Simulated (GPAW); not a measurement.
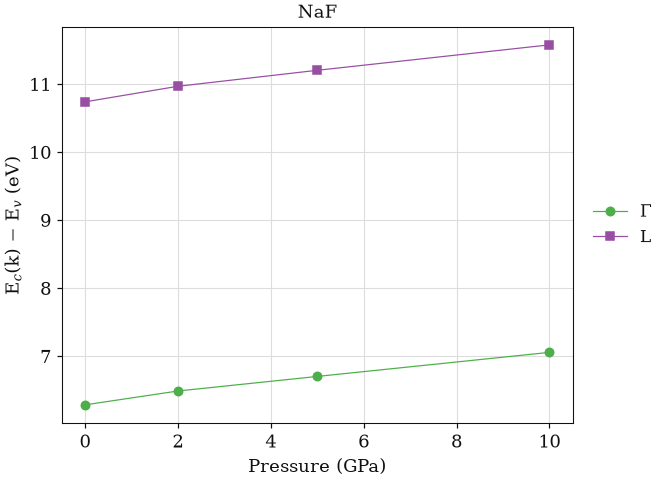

Lowest conduction level at each named k point, counted from the valence-band top at Γ.

System: rocksalt NaF, space group Fm-3m (No. 225), 2 atoms in the primitive cell. Cell and atoms are relaxed at each pressure; at 0 GPa, cubic a = 4.605 Å. Method: PBEsol, PAW data sets generated in the run's folder for this functional, no spin polarisation, no spin-orbit coupling, 10×10×10 k mesh, 800 eV cutoff, Fermi-Dirac smearing of 0.05 eV (GPAW).

### How does each level move from 0 GPa to 10 GPa?

Γ rises by 0.77 eV and L rises by 0.83 eV.

### Which of these conduction levels is lowest, and does that change?

The lowest is the one at Γ, over the whole range, so among these points the gap stays direct.

### What are the pressure coefficients?

Straight lines through the points have slopes of +76 at Γ and +82 at L (meV per GPa). The points bend away from straight lines by up to 0.03 eV, so these are means over the range.

The values:
```csv
pressure,Γ (eV),L (eV),volume (Å³/atom)
0 GPa,6.28,10.74,12.21
2 GPa,6.49,10.96,11.76
5 GPa,6.70,11.20,11.33
10 GPa,7.05,11.57,10.68
```

Later steps reuse the first step's grids. LDA, GGA and most meta-GGA functionals understate gaps.

Time and hardware: 4 timed runs behind this (PBEsol cell relaxation; inputs of 2 atoms) took 93 s to 2.5 min of wall time each, on one thread of Arm Neoverse N1. The hosts were shared, so the times are rough.
